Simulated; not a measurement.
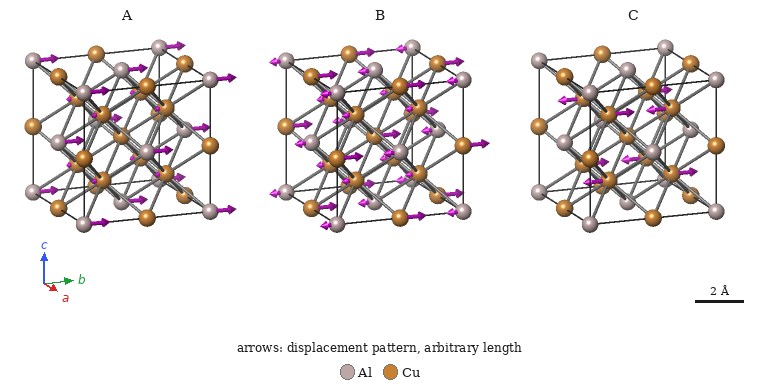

Modes of a crystal of AlCu₃, space group Fm-3m (No. 225), at the zone centre (one member of each degenerate set). Displacements are drawn as purple arrows; their common scale and sign are arbitrary. Style: ball-and-stick. Shown: the conventional cell (4 times the calculation's cell), slightly off an axis. Lengths and directions refer to the drawn axes.

Computed with DFT r2SCAN, scalar-relativistic, plane waves, PAW.

The frequencies depend somewhat on the k-mesh and the smearing.

Which are infrared-active and which Raman-active?

Answer. A is T₁u, infrared-active by symmetry (301 cm⁻¹). B is T₁u, infrared-active by symmetry (195 cm⁻¹). C is T₂g, Raman-active by symmetry (165 cm⁻¹). The crystal has a centre of inversion, so no mode is both. In a metal the free carriers screen the infrared response.

A run of the r2SCAN phonon calculation behind this took 6.6 min of wall time on one thread of Intel Xeon 6975P-C (Granite Rapids), with a peak memory of 2.5 GiB. The host was shared, so the time is rough. The program was a development build.
